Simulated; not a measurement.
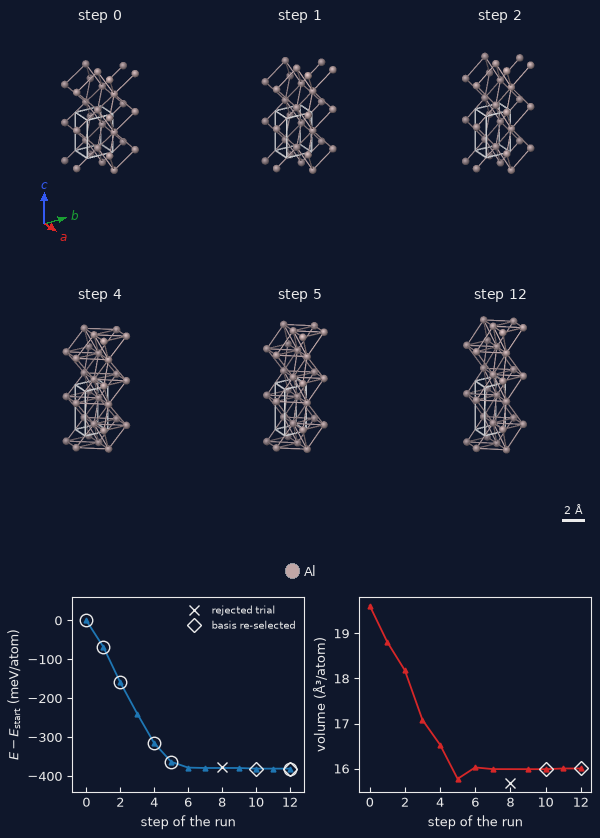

Frames of a relaxation of a crystal of Al (set up in Cmcm), marked on the history of the run. A ball-and-stick model of the cell of the calculation, reduced to other axes, repeated 2 × 1 × 2 with one cell outlined, seen slightly off an axis. Lengths and directions refer to the drawn axes.

Case: 4 of 4 Li taken out, relaxed.

The calculation used an electronic-structure code, DFT r2SCAN, scalar-relativistic, plane waves, PAW.

The input:
```yaml
crystal:
  lattice:
    - [1.76137018, -3.0795067875, 0.0]
    - [1.76137018, 3.0795067875, 0.0]
    - [0.0, 0.0, 3.616561483]
  atoms:
    - { symbol: Al, position: [0.8338650599, 0.1661349401, 0.25] }
    - { symbol: Al, position: [0.1661349401, 0.8338650599, 0.75] }
basis:
  ecutwfc: 500
kpoints:
  mp_grid: { grid: [12, 12, 10] }
hamiltonian:
  xc: r2scan
scf:
  occupations: { method: gaussian, width: 0.1 }
output:
  forces: true
  stress: true
  eigenvalues: true
relax:
  adjacent_minimum: "off"
  f_tol: 0.025
  max_steps: 70
  cell: { stress_tol: 0.12 }
```

Run as
```bash
dft run input.yaml --threads 2 --pin off --max-ram 5120MiB --backend cpu --events-out ev --progress --plain --runs-dir out
```

Q: Describe the path.

A: After 9 accepted moves (12 points after the start) the energy has fallen by 381 meV per atom. Largest force component: 0.018 eV/Å at the start, 0.00029 eV/Å at the end. Pressure: −1.17 GPa at the start and 0.00 GPa at the end. The line search rejected the trial step at point 8 of the run, counted from 0. The SCF was repeated twice at an unchanged geometry on a basis and grid sized afresh for the cell, which shifted the energy by 1.6 meV per atom at most. The atoms keep their places relative to the cell (all moves are under 0.005 Å). Cell: a 3.523 → 2.836 Å (−19.5 %), b 3.548 → 2.837 Å (−20.0 %), c 3.617 → 4.593 Å (+27.0 %), γ 119.8° → 120.0°. Volume −18.4 %. Some distances before and after: Al1–Al1 3.548 → 2.837 Å, Al1–Al1 (another image) 3.523 → 2.836 Å, Al1–Al2 2.731 → 2.821 Å. Bond angles that change, for instance: Al2–Al1–Al2 82.9° → 109.0°, Al2–Al1–Al2 81.1° → 60.4°, Al2–Al1–Al2 80.4° → 60.4°. The space group (tolerance 0.01 Å) goes from Cmcm (No. 63) to P6_3/mmc (No. 194). Energy changes below include the shifts from bases selected anew. From step 0 to 1: volume −4.1 %, energy −67.5 meV per atom. From step 1 to 2: volume −3.3 %, energy −91.4 meV per atom. From step 2 to 4: volume −9.1 %, energy −156 meV per atom. From step 4 to 5: volume −4.6 %, energy −48.0 meV per atom. From step 5 to 12: Al atoms move most (0.02 Å), volume +1.5 %, energy −17.7 meV per atom.

```json
{"step": "0", "E − E(0), meV/atom": "0.00", "largest force component, eV/Å": "0.0176", "pressure, GPa": "-1.17", "volume, Å³/atom": "19.617", "note": ""}
{"step": "1", "E − E(0), meV/atom": "-67.51", "largest force component, eV/Å": "0.0174", "pressure, GPa": "-0.71", "volume, Å³/atom": "18.809", "note": ""}
{"step": "2", "E − E(0), meV/atom": "-158.91", "largest force component, eV/Å": "0.0089", "pressure, GPa": "-1.64", "volume, Å³/atom": "18.180", "note": ""}
{"step": "3", "E − E(0), meV/atom": "-239.37", "largest force component, eV/Å": "0.0172", "pressure, GPa": "-0.23", "volume, Å³/atom": "17.081", "note": ""}
{"step": "4", "E − E(0), meV/atom": "-315.00", "largest force component, eV/Å": "0.0096", "pressure, GPa": "-0.32", "volume, Å³/atom": "16.531", "note": ""}
{"step": "5", "E − E(0), meV/atom": "-363.02", "largest force component, eV/Å": "0.0406", "pressure, GPa": "1.89", "volume, Å³/atom": "15.773", "note": ""}
{"step": "6", "E − E(0), meV/atom": "-378.12", "largest force component, eV/Å": "0.0674", "pressure, GPa": "-0.16", "volume, Å³/atom": "16.027", "note": ""}
{"step": "7", "E − E(0), meV/atom": "-379.10", "largest force component, eV/Å": "0.0023", "pressure, GPa": "-0.02", "volume, Å³/atom": "15.989", "note": ""}
{"step": "8", "E − E(0), meV/atom": "-377.21", "largest force component, eV/Å": "0.0224", "pressure, GPa": "1.78", "volume, Å³/atom": "15.671", "note": "rejected"}
{"step": "9", "E − E(0), meV/atom": "-379.10", "largest force component, eV/Å": "0.0010", "pressure, GPa": "-0.01", "volume, Å³/atom": "15.988", "note": ""}
{"step": "10", "E − E(0), meV/atom": "-380.69", "largest force component, eV/Å": "0.0010", "pressure, GPa": "0.10", "volume, Å³/atom": "15.988", "note": "same geometry, new basis"}
{"step": "11", "E − E(0), meV/atom": "-380.73", "largest force component, eV/Å": "0.0003", "pressure, GPa": "0.00", "volume, Å³/atom": "16.003", "note": ""}
{"step": "12", "E − E(0), meV/atom": "-380.73", "largest force component, eV/Å": "0.0003", "pressure, GPa": "0.00", "volume, Å³/atom": "16.003", "note": "same geometry, new basis"}
```

Cost: the r2SCAN cell relaxation behind this (2 atoms in its input) took 53 s on 2 threads of Arm Neoverse V2, with a peak memory of 0.49 GiB. The host was shared, and the program was a development build.
